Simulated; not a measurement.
## Geometry relaxation, with input and output: Al2O3 (part 1 of 2)

System: Al2O3 (Cmc2₁, 10 atoms in the cell).
Method: DFT PBE, scalar-relativistic, plane waves, PAW, PAW set soft_1, no spin polarisation.

The structure derives from a Materials Project entry. Figures and captions count atoms from 1; the log counts them from 0 in places.

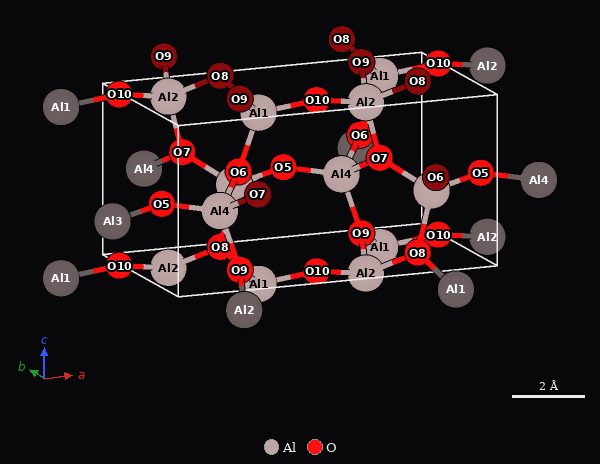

Figure 1. The input geometry (ball-and-stick view of the cell 2 times as large as that of the calculation, set on its symmetry axes, seen slightly off an axis; neighbours outside the cell are drawn fainter; atoms are numbered from 1 in the order of the input). Near neighbours in the crystal (not all of them lie inside the picture): Al has 4 O at 1.68 to 1.80 Å; O has 2 Al at 1.68 Å; O has 3 Al at 1.78 to 1.80 Å.

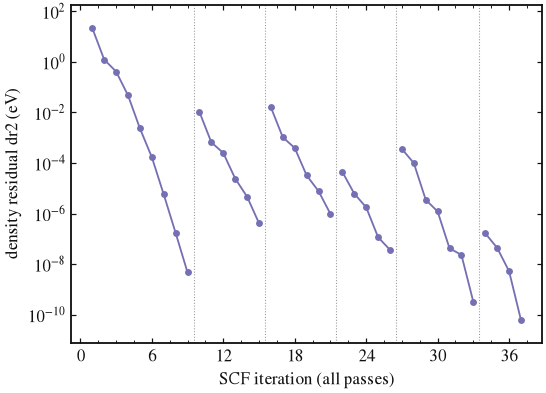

Figure 2. Convergence of the self-consistent field: density residual dr2 against the SCF iteration. The dotted lines part the SCF passes of the relaxation: geometry steps, rejected trials and re-solves on a re-selected basis. The 6 passes take 4 to 9 iterations each, 37 in all.

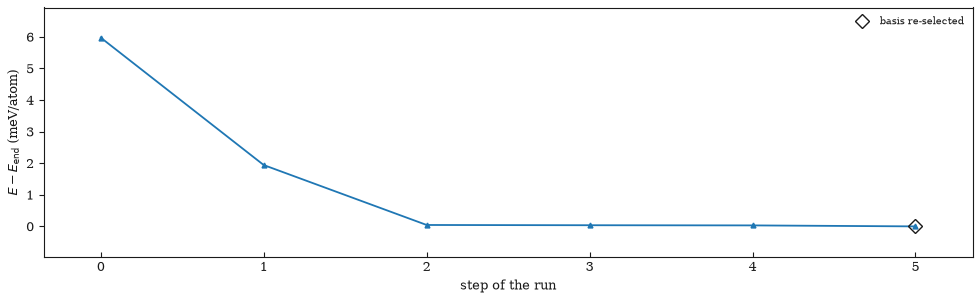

Figure 3. Progress of the relaxation, step by step (the first geometry is step 0 here and step 1 in the log).

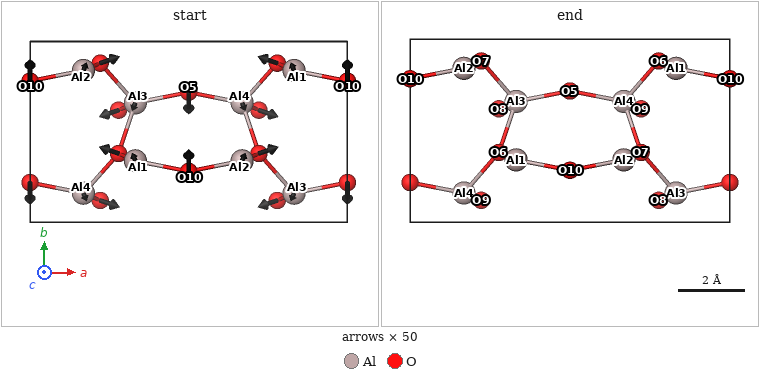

Figure 4. Before (left) and after (right) the relaxation, at one scale (ball-and-stick view of the cell 2 times as large as that of the calculation, set on its symmetry axes, along the c axis). The black arrows give the displacements (without the part carried along by the change of the cell), magnified 50 times. Over 4 geometry steps the energy falls by 5.9 meV per atom. Largest force component: 0.15 eV/Å at the start, 0.0042 eV/Å at the end. Pressure: 4.65 GPa at the start and 0.00 GPa at the end. The largest moves relative to the cell, 0.020 Å, are those of O5 and O10. By element the largest moves are O 0.020 Å, Al 0.005 Å. The drawn cell changes as follows: a 9.671 → 9.747 Å (+0.8 %), b 5.504 → 5.578 Å (+1.3 %), c 4.925 → 4.989 Å (+1.3 %); the volume changes by +3.5 %. Distances before and after: Al1–O8 1.799 → 1.819 Å, Al1–O9 1.787 → 1.808 Å, Al1–O6 1.785 → 1.804 Å, Al1–O10 1.682 → 1.693 Å. The space group stays Cmc2_1 (No. 36). A last SCF at the same geometry on a re-selected plane-wave basis shifts the energy by next to nothing (0.0 meV per atom). (Atoms are counted from 1 in the order of the input.)

These pictures come from the run below.

Input
```yaml
crystal:
  lattice:
    - [4.83555843, -2.75216853, 0.0]
    - [4.83555843, 2.75216853, 0.0]
    - [0.0, 0.0, 4.92453293]
  atoms:
    - { symbol: Al, position: [0.99232898, 0.67136322, 0.93177223] }
    - { symbol: Al, position: [0.32863678, 0.00767102, 0.93177223] }
    - { symbol: Al, position: [0.67136322, 0.99232898, 0.43177223] }
    - { symbol: Al, position: [0.00767102, 0.32863678, 0.43177223] }
    - { symbol: O, position: [0.78089821, 0.21910179, 0.4891512] }
    - { symbol: O, position: [0.89893713, 0.65883601, 0.58752217] }
    - { symbol: O, position: [0.34116399, 0.10106287, 0.58752217] }
    - { symbol: O, position: [0.65883601, 0.89893713, 0.08752217] }
    - { symbol: O, position: [0.10106287, 0.34116399, 0.08752217] }
    - { symbol: O, position: [0.21910179, 0.78089821, 0.9891512] }
basis:
  ecutwfc: 520.0
kpoints:
  mp_grid: { grid: [6, 6, 6] }
hamiltonian:
  xc: pbe
  pseudopotentials: { kind: paw, paw: { folder: soft_1 } }
scf:
  occupations: { method: gaussian, width: 0.02 }
output:
  forces: true
  stress: true
  eigenvalues: true
relax:
  adjacent_minimum: "off"
  f_tol: 0.005
  max_steps: 80
  cell: { stress_tol: 0.05 }
```

Run as:
```bash
dft run input.yaml --threads 4 --pin off --max-ram 8192MiB --backend cpu --events-out ev --progress --plain --runs-dir out
```

What the program printed
```
Engine: dft, x86_64-unknown-linux-gnu
Pseudopotentials: kind: paw
Pseudopotential: Al, paw, valence charge 3, recommended cutoff 420 eV (normal), [file]
Pseudopotential: O, paw, valence charge 6, recommended cutoff 420 eV (normal), [file]
Functional definition: PBE
  parameter kappa = 0.804
  parameter beta = 0.06672455060314922
  exchange = pbe_x(kappa = kappa, mu = beta*pi^2/3)
  correlation = pbe_c(beta = beta)
Crystal: 10 atoms, lattice volume = 131.074 Å³
Basis set: ecut = 520 eV, 3517 PW (Γ), exchange–correlation on 90×90×80 points (8 copies of the dense FFT grid, shifted against one another)
Bands: 34, of which v1, the nominal top of the filled ones, is band 24 counted from 1 (23 counted from 0)
Symmetry: 4 space group operations
Space group: Cmc21 (ITA 36), of the structure as read, at distance tolerance 5.1e-5 Å
k-points: 52 of 216 (time reversal used)
Non-local potential: Al, projectors of the file, l = 0: 2, l = 1: 2, l = 2: 1
Non-local potential: O, projectors of the file, l = 0: 2, l = 1: 2, l = 2: 1
PAW form: soft (Blöchl's): semilocal exchange-correlation on the pseudo side does not see the compensation charge
PAW one-centre angular grid: Al, 110 points (default); XC on 64 Gauss nodes
PAW one-centre angular grid: O, 110 points (default); XC on 64 Gauss nodes
Initial density: superposition of atomic densities (chi_scale 0.1, normalization cell, long waves kept (reshape's long-wave potential 0.01 eV rms))
Initial wavefunctions: pseudopotential atomic-orbital guess
Functional: x = pbe(κ = 0.804, μ = 0.2195149727645171), c = pbe(β = 0.06672455060314922)
SCF iter   1: F=—  HF=-5575.048636 eV  |F-HF|=—  |Δ(HF+E_count)|=         —  Δρ=1.27e-1  dr2=2.16e1  ethr=3.10e-3  ⟨swp⟩=6.3  Hψ=8375  notcnv=0  defer=18
preconditioner: auto → Resta (q_TF=auto, 2.308 Å⁻¹)  ε∞=2.8  [insulator: Δε(μ)=6.162 eV  Ē_g=16.901 eV  σ=0.020 eV  W_gap=1.00  n_scr=26 (ndim 8)  ℏωp=22.5 eV  f_vac=0.032  D(μ)=0.00/eV (n_scr^D=0)  ε∞_Penn≈2.8]
SCF iter   2: F=—  HF=-5569.318148 eV  |F-HF|=—  |Δ(HF+E_count)|=    5.73e0  Δρ=4.70e-2  dr2=1.23e0  ethr=3.10e-3  ⟨swp⟩=3.2  Hψ=4409  notcnv=0  defer=144
SCF iter   3: F=—  HF=-5569.153106 eV  |F-HF|=—  |Δ(HF+E_count)|=   1.65e-1  Δρ=2.16e-2  dr2=4.15e-1  ethr=2.57e-3  ⟨swp⟩=2.0  Hψ=2558  notcnv=0  defer=146
SCF iter   4: F=—  HF=-5569.172241 eV  |F-HF|=—  |Δ(HF+E_count)|=   1.91e-2  Δρ=6.94e-3  dr2=4.74e-2  ethr=8.64e-4  ⟨swp⟩=2.7  Hψ=2876  notcnv=0  defer=146
SCF iter   5: F=—  HF=-5569.164656 eV  |F-HF|=—  |Δ(HF+E_count)|=   7.58e-3  Δρ=1.50e-3  dr2=2.34e-3  ethr=9.87e-5  ⟨swp⟩=3.0  Hψ=3748  notcnv=0  defer=146
SCF iter   6: F=—  HF=-5569.169123 eV  |F-HF|=—  |Δ(HF+E_count)|=   4.47e-3  Δρ=3.65e-4  dr2=1.70e-4  ethr=4.87e-6  ⟨swp⟩=2.5  Hψ=3050  notcnv=0  defer=146
SCF iter   7: F=—  HF=-5569.169295 eV  |F-HF|=—  |Δ(HF+E_count)|=   1.72e-4  Δρ=5.03e-5  dr2=5.74e-6  ethr=3.54e-7  ⟨swp⟩=2.0  Hψ=2927  notcnv=0  defer=146
SCF iter   8: F=—  HF=-5569.169293 eV  |F-HF|=—  |Δ(HF+E_count)|=   2.24e-6  Δρ=1.06e-5  dr2=1.71e-7  ethr=1.20e-8  ⟨swp⟩=2.0  Hψ=2801  notcnv=0  defer=146
SCF iter   9: F=-5569.169293 eV  HF=-5569.169293 eV  |F-HF|=6.71e-9  |Δ(HF+E_count)|=   3.52e-7  Δρ=1.85e-6  dr2=4.70e-9  ethr=2.08e-10  ⟨swp⟩=12.6  Hψ=8991  notcnv=0
SCF 1 converged in 9 iterations: F = -5569.169293 eV  dr2 = 4.70e-9
  greatest PAW one-centre occupation: 0.860 electrons in one spin orbital (limit 2), on the O atom at site 9 (counted from 0), in its partial waves of l = 0
relax step   1: F+E_penalty+E_count = -5569.16929289 eV  Δ(F+E_penalty+E_count) = +0.000e0 eV  max|allowed force component| = 1.452e-1 eV/Å  Δτ_max = 0.0000 Å  P = +4.650 GPa  Ω = 131.074 Å³  (9 SCF iters, dr2 threshold 1.00e-7 eV, accepted)
Crystal: 10 atoms, lattice volume = 132.981 Å³
Basis set: ecut = 520 eV, 3571 PW (Γ), exchange–correlation on 90×90×80 points (8 copies of the dense FFT grid, shifted against one another)
Initial density: handed on by an earlier stage of this run
Initial wavefunctions: those handed on with the density
iter 1 solved again at ethr=2.21e-5 eV; its pass at ethr=3.10e-3 eV (dr2=1.06e-2 eV) is discarded
SCF iter   1: F=—  HF=-5569.212563 eV  |F-HF|=—  |Δ(HF+E_count)|=         —  Δρ=2.89e-3  dr2=1.04e-2  ethr=2.21e-5  ⟨swp⟩=2.9  Hψ=7895  notcnv=0
preconditioner: auto → Resta (q_TF=auto, 2.302 Å⁻¹)  ε∞=3.1  [insulator: Δε(μ)=4.252 eV  Ē_g=15.437 eV  σ=0.020 eV  W_gap=1.00  n_scr=26 (ndim 8)  ℏωp=22.3 eV  f_vac=0.128  D(μ)=0.00/eV (n_scr^D=0)  ε∞_Penn≈3.1]
SCF iter   2: F=—  HF=-5569.209708 eV  |F-HF|=—  |Δ(HF+E_count)|=   2.85e-3  Δρ=8.66e-4  dr2=6.54e-4  ethr=2.16e-5  ⟨swp⟩=2.0  Hψ=3224  notcnv=0
SCF iter   3: F=—  HF=-5569.209607 eV  |F-HF|=—  |Δ(HF+E_count)|=   1.01e-4  Δρ=4.06e-4  dr2=2.50e-4  ethr=1.36e-6  ⟨swp⟩=2.0  Hψ=2622  notcnv=0
SCF iter   4: F=—  HF=-5569.209618 eV  |F-HF|=—  |Δ(HF+E_count)|=   1.15e-5  Δρ=1.41e-4  dr2=2.43e-5  ethr=5.22e-7  ⟨swp⟩=3.0  Hψ=3004  notcnv=0
SCF iter   5: F=—  HF=-5569.209620 eV  |F-HF|=—  |Δ(HF+E_count)|=   1.21e-6  Δρ=5.87e-5  dr2=4.66e-6  ethr=5.07e-8  ⟨swp⟩=2.5  Hψ=2811  notcnv=0
SCF iter   6: F=-5569.209622 eV  HF=-5569.209622 eV  |F-HF|=2.75e-7  |Δ(HF+E_count)|=   2.27e-6  Δρ=1.53e-5  dr2=4.17e-7  ethr=2.08e-9  ⟨swp⟩=7.2  Hψ=8603  notcnv=0
SCF 2 converged in 6 iterations: F = -5569.209622 eV  dr2 = 4.17e-7
  greatest PAW one-centre occupation: 0.859 electrons in one spin orbital (limit 2), on the O atom at site 9 (counted from 0), in its partial waves of l = 0
relax step   2: F+E_penalty+E_count = -5569.20962215 eV  Δ(F+E_penalty+E_count) = -4.033e-2 eV  max|allowed force component| = 7.476e-2 eV/Å  Δτ_max = 0.0057 Å  P = +2.559 GPa  Ω = 132.981 Å³  energy of the carried Pulay correction = -1.606e-4 eV  (6 SCF iters, dr2 threshold 1.00e-6 eV, accepted)
Crystal: 10 atoms, lattice volume = 135.419 Å³
Basis set: ecut = 520 eV, 3627 PW (Γ), exchange–correlation on 90×90×80 points (8 copies of the dense FFT grid, shifted against one another)
iter 1 solved again at ethr=3.32e-5 eV; its pass at ethr=3.10e-3 eV (dr2=1.60e-2 eV) is discarded
SCF iter   1: F=—  HF=-5569.233038 eV  |F-HF|=—  |Δ(HF+E_count)|=         —  Δρ=3.53e-3  dr2=1.59e-2  ethr=3.32e-5  ⟨swp⟩=3.5  Hψ=8194  notcnv=0
preconditioner: auto → Resta (q_TF=auto, 2.295 Å⁻¹)  ε∞=3.1  [insulator: Δε(μ)=4.150 eV  Ē_g=15.294 eV  σ=0.020 eV  W_gap=1.00  n_scr=26 (ndim 8)  ℏωp=22.1 eV  f_vac=0.132  D(μ)=0.00/eV (n_scr^D=0)  ε∞_Penn≈3.1]
SCF iter   2: F=—  HF=-5569.228712 eV  |F-HF|=—  |Δ(HF+E_count)|=   4.33e-3  Δρ=1.08e-3  dr2=1.04e-3  ethr=3.32e-5  ⟨swp⟩=2.0  Hψ=3225  notcnv=0
SCF iter   3: F=—  HF=-5569.228587 eV  |F-HF|=—  |Δ(HF+E_count)|=   1.24e-4  Δρ=5.04e-4  dr2=3.94e-4  ethr=2.16e-6  ⟨swp⟩=2.0  Hψ=2671  notcnv=0
SCF iter   4: F=—  HF=-5569.228594 eV  |F-HF|=—  |Δ(HF+E_count)|=   6.12e-6  Δρ=1.62e-4  dr2=3.25e-5  ethr=8.21e-7  ⟨swp⟩=3.0  Hψ=3016  notcnv=0
SCF iter   5: F=—  HF=-5569.228598 eV  |F-HF|=—  |Δ(HF+E_count)|=   4.05e-6  Δρ=7.75e-5  dr2=7.70e-6  ethr=6.78e-8  ⟨swp⟩=2.0  Hψ=2808  notcnv=0
SCF iter   6: F=-5569.228601 eV  HF=-5569.228600 eV  |F-HF|=3.61e-7  |Δ(HF+E_count)|=   2.85e-6  Δρ=2.52e-5  dr2=9.71e-7  ethr=2.08e-9  ⟨swp⟩=5.2  Hψ=8640  notcnv=0
SCF 3 converged in 6 iterations: F = -5569.228601 eV  dr2 = 9.71e-7
relax step   3: F+E_penalty+E_count = -5569.22860082 eV  Δ(F+E_penalty+E_count) = -1.898e-2 eV  max|allowed force component| = 1.198e-2 eV/Å  Δτ_max = 0.0077 Å  P = +0.107 GPa  Ω = 135.419 Å³  energy of the carried Pulay correction = -3.625e-4 eV  (6 SCF iters, dr2 threshold 1.00e-6 eV, accepted)
Crystal: 10 atoms, lattice volume = 135.532 Å³
Basis set: ecut = 520 eV, 3631 PW (Γ), exchange–correlation on 90×90×80 points (8 copies of the dense FFT grid, shifted against one another)
iter 1 solved again at ethr=9.89e-8 eV; its pass at ethr=3.10e-3 eV (dr2=4.75e-5 eV) is discarded
SCF iter   1: F=—  HF=-5569.228705 eV  |F-HF|=—  |Δ(HF+E_count)|=         —  Δρ=1.79e-4  dr2=4.45e-5  ethr=9.89e-8  ⟨swp⟩=2.8  Hψ=7173  notcnv=0
preconditioner: auto → Resta (q_TF=auto, 2.295 Å⁻¹)  ε∞=3.1  [insulator: Δε(μ)=4.167 eV  Ē_g=15.313 eV  σ=0.020 eV  W_gap=1.00  n_scr=26 (ndim 8)  ℏωp=22.1 eV  f_vac=0.128  D(μ)=0.00/eV (n_scr^D=0)  ε∞_Penn≈3.1]
SCF iter   2: F=—  HF=-5569.228658 eV  |F-HF|=—  |Δ(HF+E_count)|=   4.71e-5  Δρ=7.04e-5  dr2=6.16e-6  ethr=9.27e-8  ⟨swp⟩=2.0  Hψ=2701  notcnv=0
SCF iter   3: F=—  HF=-5569.228678 eV  |F-HF|=—  |Δ(HF+E_count)|=   2.03e-5  Δρ=3.13e-5  dr2=1.77e-6  ethr=1.28e-8  ⟨swp⟩=2.0  Hψ=2705  notcnv=0
SCF iter   4: F=—  HF=-5569.228678 eV  |F-HF|=—  |Δ(HF+E_count)|=   3.74e-7  Δρ=9.74e-6  dr2=1.17e-7  ethr=3.69e-9  ⟨swp⟩=2.9  Hψ=2980  notcnv=0
SCF iter   5: F=-5569.228679 eV  HF=-5569.228679 eV  |F-HF|=6.61e-10  |Δ(HF+E_count)|=   6.35e-8  Δρ=5.57e-6  dr2=3.67e-8  ethr=8.00e-11  ⟨swp⟩=5.6  Hψ=7065  notcnv=0
SCF 4 converged in 5 iterations: F = -5569.228679 eV  dr2 = 3.67e-8
relax step   4: F+E_penalty+E_count = -5569.22867855 eV  Δ(F+E_penalty+E_count) = -7.773e-5 eV  max|allowed force component| = 7.528e-3 eV/Å  Δτ_max = 0.0010 Å  P = -0.002 GPa  Ω = 135.532 Å³  energy of the carried Pulay correction = -3.718e-4 eV  (5 SCF iters, dr2 threshold 3.84e-8 eV, accepted)
Crystal: 10 atoms, lattice volume = 135.619 Å³
Basis set: ecut = 520 eV, 3639 PW (Γ), exchange–correlation on 90×90×80 points (8 copies of the dense FFT grid, shifted against one another)
iter 1 solved again at ethr=6.75e-7 eV; its pass at ethr=3.10e-3 eV (dr2=3.24e-4 eV) is discarded
```

The PBE cell relaxation behind this (10 atoms in its input) needed 36 s of wall time on 4 threads of Intel Xeon Gold 6455B (Sapphire Rapids), with a peak memory of 0.69 GiB. The host was shared, and the program was a development build.
